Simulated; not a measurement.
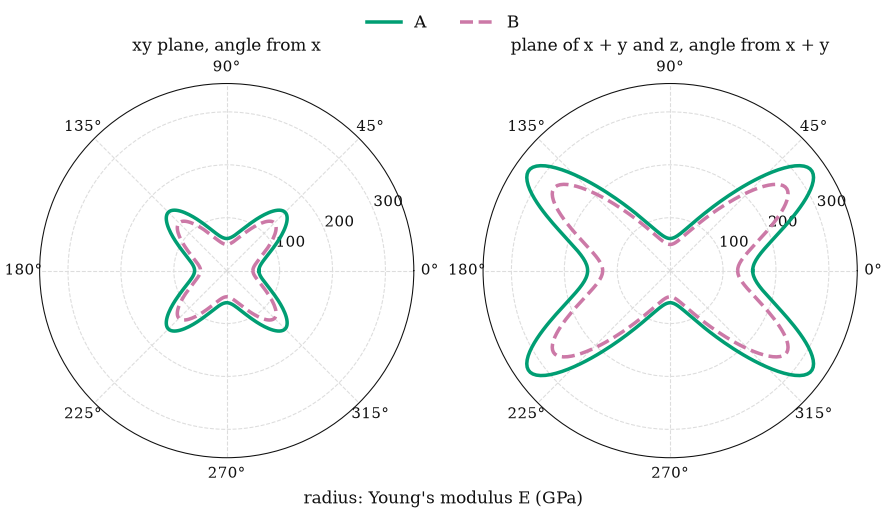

The figure compares two calculations of the directional Young's modulus. The first is for GaNi, space group Pm-3m (No. 221).

Structure:
```yaml
crystal:
  lattice:
    - [2.84878, 0.00000, 0.00000]
    - [0.00000, 2.84878, 0.00000]
    - [0.00000, 0.00000, 2.84878]
  atoms:
    - { symbol: Ga, position: [0.00000, 0.00000, 0.00000] }
    - { symbol: Ni, position: [0.50000, 0.50000, 0.50000] }
```

Computed with an electronic-structure code: elastic stress-strain coefficients at zero temperature from small strains of the given cell, Voigt order xx yy zz yz xz xy, Cartesian axes of the cell vectors; plane waves with PAW datasets, Γ-centred k mesh. Level: PBEsol, no spin polarisation.

- wave cutoff: 420 eV
- k mesh: 14×14×14
- occupations: Fermi–Dirac
- smearing width: 0.15 eV
- ions: relaxed
- strain amplitude: 0.005

In the second, the cell is compressed by 4.4 % in volume, to 11.05 Å³/atom.

Question: Which of A and B is the second calculation, and what did the change do?

Answer: A. The bulk modulus rises from 198.4 to 243.6 GPa (+23 %), the shear modulus rises from 52.2 to 63.5 GPa (+22 %), the least Young's modulus over all directions rises from 49.4 to 60.7 GPa (+23 %) and the largest rises from 269.3 to 327.4 GPa (+22 %). The shift of the bulk modulus amounts to a pressure derivative K′ = −d ln K/d ln V of 4.53.

For both, limits of the calculation: metal sensitive to the k mesh; no spin polarisation, a magnetic state may lie lower.

Cost: two timed runs behind this (PBEsol elastic-constant; inputs of 2 atoms) took 54 s of wall time each, on one thread of Intel Xeon Platinum 8488C (Sapphire Rapids). Launch command: `dft run input.yaml --threads 1 --pin off --max-ram 3072MiB --backend cpu --events-out ev --progress --plain --runs-dir out`. The hosts were shared with other jobs. The program was a development build.
